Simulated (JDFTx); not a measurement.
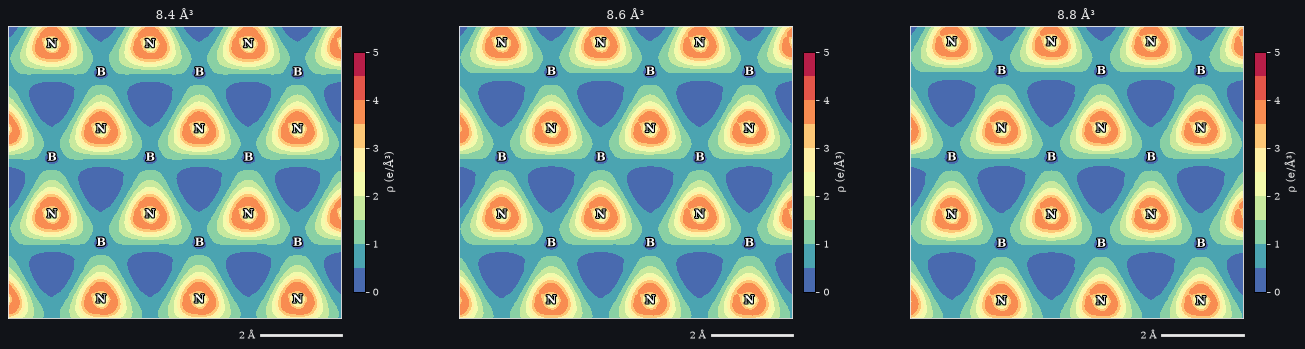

BN. The valence charge density (pseudo) of cells scaled evenly to different volumes (given per atom above each panel), on the (001) plane of each (indices in the axes of the cell below), at one length scale and on one colour scale.

Computed with JDFTx, Kohn-Sham DFT of a periodic cell, PBEsol, PseudoDojo-SR-PBEsol-0.4.1-standard.

The largest cell:

```xyz
4
Lattice="2.5311 0.0000 0.0000 -1.2656 2.1920 0.0000 0.0000 0.0000 6.7230" Properties=species:S:1:pos:R:3 pbc="T T T"
N     1.2656    0.7307    1.6808
N     0.0000    1.4613    5.0423
B     1.2656    0.7307    5.0423
B     0.0000    1.4613    1.6808
```

| volume (Å³/atom) | B–N contact in the plane (Å) | ρ at its midpoint (e/Å³) | pressure (GPa) | gap on the mesh (eV) | 
| --- | --- | --- | --- | --- |
| 8.43 | 1.413 | 1.895 | 19.9 | 4.27 | 
| 8.61 | 1.423 | 1.872 | 13.6 | 4.25 | 
| 8.79 | 1.433 | 1.835 | 7.8 | 4.23 | 
| 9.15 | 1.452 | ? | ? | ? | 
| 9.33 | 1.461 | 1.729 | −6.6 | 4.16 | 

Question: Estimate the missing row, and compare with the calculation.

Answer: Over the known rows ln ρ falls by 1.96 per Å of B–N distance (a least-squares line), which gives 1.763 e/Å³ at 1.452 Å; the calculation gives 1.746 e/Å³. For the pressure, a straight line in volume between the neighbouring rows gives −1.8 GPa; the calculation gives −2.2, lower because pressure rises ever faster on compression. For the gap on the mesh, a straight line in volume between the neighbouring rows gives 4.18 eV; the calculation gives 4.19.

Cost: 5 timed runs behind this (PBEsol equation of state; inputs of 4 atoms) needed 99 s to 1.8 min of wall time each (median 1.8 min), on one thread of Arm Neoverse V2. Launch command: `jdftx -c 1 -i BN.in -o BN.out`. The hosts were shared, so the times are rough.
